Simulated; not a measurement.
**AlN: 5 runs along one coordinate**

System: AlN (P6₃mc, 4 atoms in the cell).
Method: DFT PBEsol, scalar-relativistic, plane waves, PAW, no spin polarisation.

The 5 runs differ only in the geometry, by a strain of the cell at fixed fractional positions. Against run 3, the strain is εxx = η and εyy = η. The structure derives from an entry of the Crystallography Open Database.

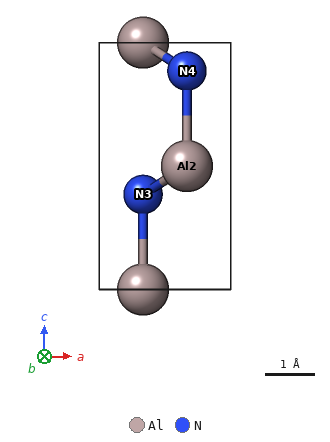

Figure 1. The structure of run 3 (ball-and-stick view of the cell of the calculation, along the b axis; atoms are numbered from 1 in the order of the input).

## Input of run 3
```yaml
crystal:
  lattice:
    - [3.1110021516, 0.0, 0.0]
    - [-1.5555010758, 2.6942068945, 0.0]
    - [0.0, 0.0, 5.05267]
  atoms:
    - { symbol: Al, position: [0.3333333333, 0.6666666667, 0.0] }
    - { symbol: Al, position: [0.6666666667, 0.3333333333, 0.5] }
    - { symbol: "N", position: [0.3333333333, 0.6666666667, 0.385] }
    - { symbol: "N", position: [0.6666666667, 0.3333333333, 0.885] }
basis:
  ecutwfc: 420
kpoints:
  mp_grid: { grid: [9, 9, 6] }
hamiltonian:
  xc: pbesol
scf:
  occupations: { method: gaussian, width: 0.05 }
output:
  forces: true
  stress: true
  eigenvalues: true
```

Command:
```bash
dft run input.yaml --threads 1 --pin off --max-ram 1228MiB --backend cpu --events-out ev --progress --plain --runs-dir out
```

Lattice vectors (Å) and fractional positions of run 3:
```
   3.111002    0.000000    0.000000
  -1.555501    2.694207    0.000000
   0.000000    0.000000    5.052670
Al  0.333333  0.666667  0.000000
Al  0.666667  0.333333  0.500000
N   0.333333  0.666667  0.385000
N   0.666667  0.333333  0.885000
```

Run 4 differs from it as follows:
```diff
-    - [3.1110021516, 0.0, 0.0]
-    - [-1.5555010758, 2.6942068945, 0.0]
+    - [3.1576671839, 0.0, 0.0]
+    - [-1.5788335919, 2.7346199979, 0.0]
```

## Results, with one run withheld

```csv
run,strain parameter η (%),"free energy per atom, from the lowest run given (meV)",pressure (GPa),gap on the mesh (eV)
1,−3.0000,36.91,12.18,4.57
2,−1.5000,9.10,4.51,4.27
3,0.0000,0.00,−2.09,3.98
4,1.5000,?,?,?
5,3.0000,29.39,−12.60,3.41
```

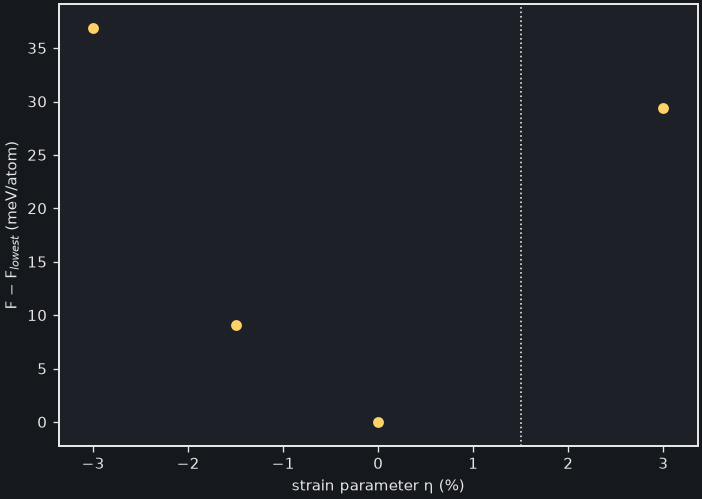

Figure 2. Free energy per atom of the runs given; the dotted line marks run 4.

Fit the runs given and predict run 4.

A quadratic polynomial in the coordinate, fitted to the 4 runs given, misses them by at most 0.62 meV per atom. With x = η + 0.3750, it reads F = 0.50881 − 3.9964 x + 3.7265 x² (meV per atom). At run 4 it gives 6.12 meV per atom, and the run itself gives 7.41. The fit has its minimum at η = 0.1612 %. So low a polynomial doesn't follow these energies more closely. The gap on the mesh goes, without turning, from 4.57 eV in run 1 to 3.41 eV in run 5; run 4 has 3.69 eV. These are gaps of this functional on this mesh, which can miss the band edges; they aren't the measured gap.

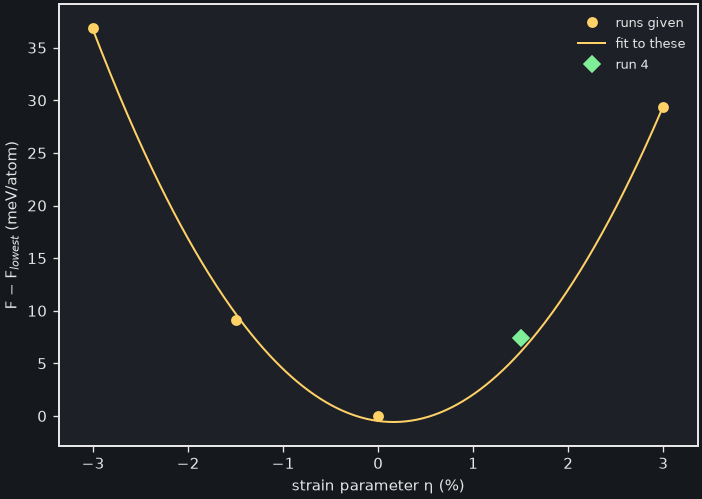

Figure 3. The fit and the withheld run.

## Output, shortened to warnings, some set-up lines, iterations and results (run 4)
```
Basis set: ecut = 420 eV, 845 PW (Γ), exchange–correlation on 48×48×72 points (8 copies of the dense FFT grid, shifted against one another)
Symmetry: 12 space group operations
k-points: 48 of 486 (time reversal used)
Initial density: superposition of atomic densities (neutral atoms: chi_scale 0, normalization atom), corrected by the library's trained network
[...]
SCF iter   1: F=—  HF=-1811.883258 eV  |F-HF|=—  |Δ(HF+E_count)|=         —  Δρ=1.02e-2  dr2=4.91e-2  ethr=1.77e-3  ⟨swp⟩=5.6  Hψ=3774  notcnv=0
SCF iter   2: F=—  HF=-1811.869539 eV  |F-HF|=—  |Δ(HF+E_count)|=   1.37e-2  Δρ=1.26e-3  dr2=7.67e-4  ethr=3.07e-4  ⟨swp⟩=2.9  Hψ=1430  notcnv=0
SCF iter   3: F=—  HF=-1811.869383 eV  |F-HF|=—  |Δ(HF+E_count)|=   1.56e-4  Δρ=4.65e-4  dr2=5.26e-5  ethr=4.79e-6  ⟨swp⟩=2.0  Hψ=900  notcnv=0
SCF iter   4: F=—  HF=-1811.869229 eV  |F-HF|=—  |Δ(HF+E_count)|=   1.54e-4  Δρ=2.08e-5  dr2=8.04e-8  ethr=6.25e-10  ⟨swp⟩=4.6  Hψ=3280  notcnv=0
SCF iter   5: F=-1811.869229 eV  HF=-1811.869229 eV  |F-HF|=8.57e-11  |Δ(HF+E_count)|=   2.88e-8  Δρ=1.64e-6  dr2=4.90e-10  ethr=5.02e-10  ⟨swp⟩=2.6  Hψ=998  notcnv=0
SCF iter   6: F=-1811.869229 eV  HF=-1811.869229 eV  |F-HF|=1.46e-11  |Δ(HF+E_count)|=  2.04e-10  Δρ=3.14e-7  dr2=2.95e-11  ethr=3.06e-12  ⟨swp⟩=1.0  Hψ=1679  notcnv=0
SCF 1 converged in 6 iterations: F = -1811.869229 eV  dr2 = 2.95e-11
SCF converged after 6 iterations
Free energy (F): -1811.869229 eV
Harris-Foulkes:  -1811.869229 eV  (|F-HF|=1.46e-11)
Internal energy: -1811.869229 eV  (E = F + TS)
E sigma→0 (E₀):  -1811.869229 eV
Fermi energy:    8.498512 eV
--- Per-component energies (eV) ---
  E_band       = 22.897146
  E_kinetic    = 313.852920
  E_local      = -453.765868  (includes V_loc(G=0)·N_el)
  E_nonlocal   = 110.496583
  E_hartree    = 155.917578
  E_xc         = -200.277122
  E_vxc        = -213.530677  (∫ρ·V_xc dr)
  E_paw        = -1154.902577  (= ΣΔE_a)
  E_vpaw       = -45.991156  (= ΣTr[D̂ρ^β])
  E_aug_tail   = 0.000188  (compensation charges beyond the density's cutoff)
  E_ewald      = -583.285406
  E_core_change = 0.094476  (= ΣΔE_core)
  E_smearing   = -0.000000  (= −TS)
  E_closure    = 0.000000  (closes the sum)
  Σ components = -1811.869229   (vs F -1811.869229, Δ=0.00e0)
--- Forces (eV/Å), atoms counted from 1 ---
  atom   1  Al     0.00000000    -0.00000000     0.17398689
  atom   2  Al    -0.00000000     0.00000000     0.17398689
  atom   3  N     -0.00000000     0.00000000    -0.17398440
  atom   4  N      0.00000000    -0.00000000    -0.17398440
  max |Σ_I F_I| component: 5.00e-6 eV/Å
--- Stress (GPa, compression-positive) ---
       -7.460862       0.000000      -0.000000
        0.000000      -7.460862       0.000000
       -0.000000       0.000000      -8.365210
  P = ⅓ Tr σ = -7.7623 GPa (-77.623 kbar)
```

Run times: 5 timed runs behind this (PBEsol single point; inputs of 4 atoms) took 1.1 to 1.2 s of wall time each (median 1.2 s), on one thread (processor not recorded). The program was a development build.
